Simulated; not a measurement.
# Run report: Pt, single-point calculation (part 1 of 2)

System: Pt (slab, 12 atoms in the cell).
Method: DFT PBE, scalar-relativistic, plane waves, PAW, no spin polarisation.

The structure derives from an entry of the Crystallography Open Database. It belongs to a series of runs on one base structure; here: the slab at its places in the relaxed adsorbed structure. Figures and captions count atoms from 1; the log counts them from 0 in places.

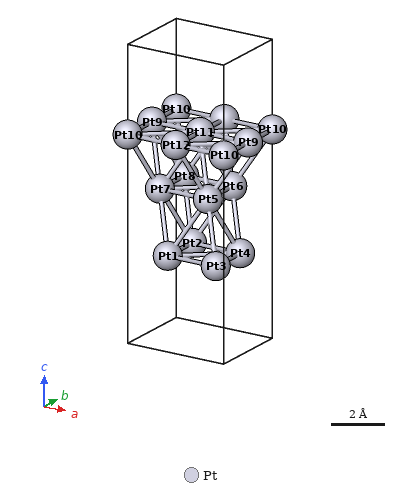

Fig. 1: The structure (ball-and-stick view of the cell of the calculation, with the vacuum cut short, seen slightly off an axis; atoms are numbered from 1 in the order of the input). An atom can appear more than once, as a periodic image. Near neighbours in the periodic cell (some may lie outside the picture): Pt has 9 Pt at 2.81 Å; Pt has 12 Pt at 2.81 Å.

## Key numbers

- outcome: converged
- electrons treated: 216
- free energy: −150270.8165 eV
- work function, top face: 5.68 eV
- work function, bottom face: 5.68 eV
- Fermi energy: 2.112 eV
- gap on the k-point mesh: none (metallic)
- work function (upper face): 5.68 eV
- largest force (length of the vector): 0.004 eV/Å
- hardware: 4 threads of Intel Xeon (Granite Rapids), 32 GiB of memory available, shared host
- wall time: 7.4 s (CPU time 28 s)
- peak memory: 1.9 GiB

## Notes

The program warns: the structure was made exactly symmetric. Spin–orbit coupling is left out, which matters for Pt.

## The input
```yaml
crystal:
  lattice:
    - [5.6145835603, 0.0, 0.0]
    - [-2.8072917802, 4.8623719949, 0.0]
    - [0.0, 0.0, 24.5642882803]
  atoms:
    - { symbol: Pt, position: [0.3333333333, 0.1666666667, 0.3256760346] }
    - { symbol: Pt, position: [0.3333333333, 0.6666666667, 0.3256760346] }
    - { symbol: Pt, position: [0.8333333333, 0.1666666667, 0.3256760346] }
    - { symbol: Pt, position: [0.8333333333, 0.6666666667, 0.3256760346] }
    - { symbol: Pt, position: [0.6666247105, 0.3333060784, 0.4193389257] }
    - { symbol: Pt, position: [0.666646184, 0.833284137, 0.4193423624] }
    - { symbol: Pt, position: [0.1666738833, 0.3333044337, 0.4193409174] }
    - { symbol: Pt, position: [0.1666609768, 0.8333255888, 0.4193369632] }
    - { symbol: Pt, position: [-3.73187e-05, 0.4999459507, 0.5129776639] }
    - { symbol: Pt, position: [-3.39113e-05, -6.14238e-05, 0.5130057159] }
    - { symbol: Pt, position: [0.4999734818, 0.4999467329, 0.5130324561] }
    - { symbol: Pt, position: [0.4999668342, -5.72844e-05, 0.5129969118] }
basis:
  ecutwfc: 420
kpoints:
  mp_grid: { grid: [4, 4, 1] }
hamiltonian:
  xc: pbe
scf:
  occupations: { method: gaussian, width: 0.1 }
output:
  forces: true
  eigenvalues: true
  write_density: true
  volumetric_format: npy
efield:
  axis: 3
  dipole_correction: true
  ramp_width: 0.04
```

Run as:
```bash
dft run input.yaml --threads 4 --pin off --max-ram 10240MiB --backend cpu --events-out ev --progress --plain --runs-dir out
```

## The program's output
```
Warning: the atoms were moved onto the symmetric positions of the space group found under crystal.symmetry.tolerance 1.0e-5 (fractional; no operation is sought that the atoms, as they stand in a round, miss by more than twice it, and no atom is moved by as much as it), and the run uses the moved positions. Before a round's move an operation carried an atom to 2.18e-4 Å from where it should land, the largest such distance. Atom 9 (counting from 0) moved farthest, by 1.09e-4 Å; the longest move in fractions of the cell, of whichever atom, is 0.84 of the tolerance, in 1 round. To run the atoms as typed, lower crystal.symmetry.tolerance until the operations that they miss are no longer found, or set crystal.symmetry.detect: false (a key that needs symmetry detection or time reversal refuses this as the deck is read). The positions used, in the order of the run's atom list: position: [0.33333147782916667, 0.1666666667, 0.3256760346]; position: [0.3333314778291666, 0.6666666667, 0.3256760346]; position: [0.8333314778291666, 0.1666666667, 0.3256760346]; position: [0.8333314778291666, 0.6666666667, 0.3256760346]; position: [0.6666257749291667, 0.33330525605, 0.41933992155]; position: [0.6666402129791666, 0.833284137, 0.4193423624]; position: [0.16667577007916665, 0.33330525605, 0.41933992155]; position: [0.16666093887916664, 0.8333255888, 0.4193369632]; position: [-2.8880170833353656e-5, 0.4999459507, 0.5129776639]; position: [-3.087047083331864e-5, -5.9354100000004155e-5, 0.51300131385]; position: [0.4999715109291667, 0.4999467329, 0.5130324561]; position: [0.4999678053291667, -5.935409999999585e-5, 0.51300131385]; The lattice was moved too: crystal.lattice keeps the space group found at crystal.symmetry.tolerance 1.0e-5 only nearly: the operation that it misses by the most changes a squared length by the fraction 2.06e-11. The run uses the lattice that is a stretch of the typed one, with no rotation, onto the one that keeps every operation to a double's rounding (on a very oblique basis the stretch itself rounds by more); the deck's lattice vector that moved farthest moved by 2.89e-11 Å. To run the lattice as typed, set crystal.symmetry.detect: false, as for the atoms. crystal.lattice made exact, in Å and degrees: [[5.6145835603, 2.8867608866901478e-11, 0.0], [-2.807291780175, 4.862371994885566, 0.0], [0.0, 0.0, 24.5642882803]]. Pasted over the deck's crystal.lattice, beside positions in fractional coordinates, it runs the same cell (given as lengths and angles, that cell in the form's own orientation, a rigid turn of the misfit's size from the one run here, for which a checkpoint.post_process_only pass over this run's state can be refused: where this run relaxes nothing, give such a pass this deck's own crystal.lattice, as typed; behind a relaxation, as crystal.lattice, the state's own cell, identity.cell in its checkpoint.json), and a matrix so pasted ends this notice, except on a very skew basis of the lattice, where the rounding of the pasted numbers themselves can read as a misfit: the cell is then moved again, and that move is told again. The lattice as run is in this notice's lattice.as_run_ang field (Run.prep()["deck_notices"] in Python, the deck_notice line of an events file, deck_notices of dft run --dry-run=json, or deck_notices in record.json in the deck's checkpoint.write directory).
Engine: dft, x86_64-unknown-linux-gnu
Pseudopotentials: kind: paw
Pseudopotential: Pt, paw, valence charge 18, recommended cutoff 420 eV (normal), Pt.paw
Functional definition: PBE
  parameter kappa = 0.804
  parameter beta = 0.06672455060314922
  exchange = pbe_x(kappa = kappa, mu = beta*pi^2/3)
  correlation = pbe_c(beta = beta)
Crystal: 12 atoms, lattice volume = 670.610 Å³
Basis set: ecut = 420 eV, 13127 PW (Γ), exchange–correlation on 80×80×360 points (8 copies of the dense FFT grid, shifted against one another)
Bands: 130, of which v1, the nominal top of the filled ones, is band 108 counted from 1 (107 counted from 0)
Symmetry: 2 space group operations
Space group: Cm (ITA 8), of the structure as read, at distance tolerance 8.8e-5 Å
k-points: 7 of 16 (time reversal used)
Non-local potential: Pt, projectors of the file, l = 0: 3, l = 1: 2, l = 2: 2, l = 3: 1
PAW form: soft (Blöchl's): semilocal exchange-correlation on the pseudo side does not see the compensation charge
PAW one-centre angular grid: Pt, 590 points (default); XC on 64 Gauss nodes
Initial density: superposition of atomic densities (neutral atoms: chi_scale 0, normalization atom), corrected by the library's trained network
Initial wavefunctions: pseudopotential atomic-orbital guess
Functional: x = pbe(κ = 0.804, μ = 0.2195149727645171), c = pbe(β = 0.06672455060314922)
SCF iter   1: F=—  HF=-150270.836301 eV  |F-HF|=—  |Δ(HF+E_count)|=         —  Δρ=6.89e-3  dr2=2.02e-1  ethr=1.77e-3  p=0.000 e·Å  D=5.19e-8 V/Å  ΔV_dip=-0.00 eV  dr2_dipole=3.39e-10  V_vac-E_F(+/−)=5.37/5.37 eV  ⟨swp⟩=8.0  Hψ=3972  notcnv=0  defer=12
efield: sawtooth ramp at fractional position 0.8994 (placed from the atoms, in the widest stretch of the axis that holds none; the zero of the levels goes with the place), width 0.0400; the density the first Hamiltonian is built on has a dipole p = 0.000 e·Å; the dipole correction subtracts the counter field D = 5.19e-8 V/Å, which shifts the + side's vacuum level by -0.00 eV against the − side's; the planar-averaged density in the ramp window peaks in size at 1.6e-6 e/Å³
preconditioner: auto → LDOS  [metal: Δε(μ)=0.027 eV  Ē_g=6.841 eV  σ=0.100 eV  W_gap=0.15  n_scr=124 (ndim 8)  ℏωp=15.7 eV  f_vac=0.659  D(μ)=22.92/eV (n_scr^D=174)  β→1.0]
SCF iter   2: F=—  HF=-150270.885171 eV  |F-HF|=—  |Δ(HF+E_count)|=   4.89e-2  Δρ=6.17e-3  dr2=3.33e-1  ethr=9.35e-5  p=0.001 e·Å  D=3.05e-4 V/Å  ΔV_dip=-0.01 eV  dr2_dipole=9.32e-6  V_vac-E_F(+/−)=5.86/5.87 eV  ⟨swp⟩=3.3  Hψ=2381  notcnv=0  defer=81
SCF iter   3: F=—  HF=-150270.819843 eV  |F-HF|=—  |Δ(HF+E_count)|=   6.53e-2  Δρ=1.00e-3  dr2=2.59e-2  ethr=9.35e-5  p=-0.001 e·Å  D=-2.28e-4 V/Å  ΔV_dip=0.01 eV  dr2_dipole=1.34e-6  V_vac-E_F(+/−)=5.64/5.63 eV  ⟨swp⟩=2.0  Hψ=1322  notcnv=0  defer=81
SCF iter   4: F=—  HF=-150270.816651 eV  |F-HF|=—  |Δ(HF+E_count)|=   3.19e-3  Δρ=5.53e-4  dr2=1.25e-3  ethr=1.20e-5  p=0.000 e·Å  D=1.19e-4 V/Å  ΔV_dip=-0.00 eV  dr2_dipole=1.42e-7  V_vac-E_F(+/−)=5.67/5.68 eV  ⟨swp⟩=2.0  Hψ=1229  notcnv=0  defer=81
SCF iter   5: F=—  HF=-150270.816316 eV  |F-HF|=—  |Δ(HF+E_count)|=   3.35e-4  Δρ=1.82e-4  dr2=1.07e-3  ethr=5.80e-7  p=-0.000 e·Å  D=-6.58e-5 V/Å  ΔV_dip=0.00 eV  dr2_dipole=3.00e-7  V_vac-E_F(+/−)=5.68/5.67 eV  ⟨swp⟩=3.3  Hψ=1792  notcnv=0  defer=81
SCF iter   6: F=—  HF=-150270.816337 eV  |F-HF|=—  |Δ(HF+E_count)|=   2.12e-5  Δρ=1.03e-4  dr2=2.97e-4  ethr=4.94e-7  p=0.000 e·Å  D=7.38e-5 V/Å  ΔV_dip=-0.00 eV  dr2_dipole=1.49e-7  V_vac-E_F(+/−)=5.68/5.68 eV  ⟨swp⟩=1.0  Hψ=829  notcnv=0  defer=81
SCF iter   7: F=—  HF=-150270.816257 eV  |F-HF|=—  |Δ(HF+E_count)|=   8.03e-5  Δρ=3.61e-5  dr2=1.35e-5  ethr=1.37e-7  p=-0.000 e·Å  D=-2.69e-5 V/Å  ΔV_dip=0.00 eV  dr2_dipole=8.01e-9  V_vac-E_F(+/−)=5.68/5.68 eV  ⟨swp⟩=1.4  Hψ=865  notcnv=0  defer=81
SCF iter   8: F=—  HF=-150270.816530 eV  |F-HF|=—  |Δ(HF+E_count)|=   2.74e-4  Δρ=9.44e-6  dr2=7.95e-7  ethr=6.23e-9  p=-0.000 e·Å  D=-3.05e-6 V/Å  ΔV_dip=0.00 eV  dr2_dipole=5.61e-9  V_vac-E_F(+/−)=5.68/5.68 eV  ⟨swp⟩=2.0  Hψ=1287  notcnv=0  defer=67
SCF iter   9: F=—  HF=-150270.816531 eV  |F-HF|=—  |Δ(HF+E_count)|=   9.19e-7  Δρ=3.14e-6  dr2=1.08e-7  ethr=3.68e-10  p=0.000 e·Å  D=1.96e-7 V/Å  ΔV_dip=-0.00 eV  dr2_dipole=2.91e-9  V_vac-E_F(+/−)=5.68/5.68 eV  ⟨swp⟩=3.1  Hψ=1656  notcnv=0  defer=67
SCF iter  10: F=-150270.816532 eV  HF=-150270.816531 eV  |F-HF|=9.28e-8  |Δ(HF+E_count)|=   1.92e-7  Δρ=1.26e-6  dr2=9.82e-9  ethr=4.63e-11  p=0.000 e·Å  D=5.90e-7 V/Å  ΔV_dip=-0.00 eV  dr2_dipole=2.21e-10  V_vac-E_F(+/−)=5.68/5.68 eV  ⟨swp⟩=13.1  Hψ=3957  notcnv=0
SCF 1 converged in 10 iterations: F = -150270.816532 eV  dr2 = 9.82e-9
  greatest PAW one-centre occupation: 1.000 electrons in one spin orbital (limit 2), on the Pt atom at site 7 (counted from 0), in its partial waves of l = 0
```

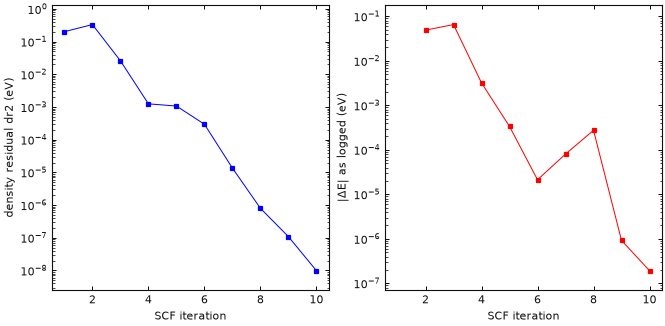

Fig. 2: Convergence of the self-consistent field: density residual dr2 and size of the energy change against the SCF iteration. The residual falls almost steadily, with no more than small rises.

```
SCF converged after 10 iterations
Free energy (F): -150270.816532 eV
Harris-Foulkes:  -150270.816531 eV  (|F-HF|=9.28e-8)
Internal energy: -150270.693372 eV  (E = F + TS)
E sigma→0 (E₀):  -150270.754952 eV
Entropy (-TS):   -0.123159 eV (-10.263 meV/atom)
Fermi energy:    2.112435 eV
Dipole field:    D = -0.000010 V/Å  (p = -0.000038 e·Å, saw-weighted, corrected)
Work function:   Φ+ = 5.6779 eV   Φ− = 5.6777 eV
Levels:          The Fermi level and band energies are counted from a zero that moves with the ramp; work functions are not
--- Per-component energies (eV) ---
  E_band       = -6009.833449
  E_kinetic    = 7628.312812
  E_local      = -355491.393186  (includes V_loc(G=0)·N_el)
  E_nonlocal   = 2403.429797
  E_hartree    = 173262.822896
  E_xc         = -3126.515691
  E_vxc        = -3613.330365  (∫ρ·V_xc dr)
  E_paw        = -113448.348315  (= ΣΔE_a)
  E_vpaw       = -3462.526389  (= ΣTr[D̂ρ^β])
  E_aug_tail   = 0.002463  (compensation charges beyond the density's cutoff)
  E_efield     = 0.000000  (sawtooth field / dipole correction)
  E_vefield    = -0.000001  (∫n·V_field dr)
  E_ewald      = 138500.995852
  E_smearing   = -0.123159  (= −TS)
  E_closure    = 0.000000  (closes the sum)
  Σ components = -150270.816532   (vs F -150270.816532, Δ=0.00e0)
--- Forces (eV/Å), atoms counted from 1 ---
  atom   1  Pt    -0.00000000     0.00000431     0.00177896
  atom   2  Pt    -0.00000814    -0.00003876     0.00159460
  atom   3  Pt     0.00000000    -0.00003648     0.00118237
  atom   4  Pt     0.00000814    -0.00003876     0.00159460
  atom   5  Pt     0.00084065     0.00010791     0.00003674
  atom   6  Pt    -0.00000000     0.00054003     0.00022975
  atom   7  Pt    -0.00084065     0.00010791     0.00003674
  atom   8  Pt     0.00000000    -0.00075573    -0.00053799
  atom   9  Pt     0.00000000    -0.00023611     0.00086813
  atom  10  Pt    -0.00023655     0.00020151    -0.00126917
  atom  11  Pt     0.00000000    -0.00005749    -0.00427035
  atom  12  Pt     0.00023655     0.00020151    -0.00126917
  max |Σ_I F_I| component: 2.48e-5 eV/Å
--- Band table (eV; the first three rows and the last of 7) ---
```
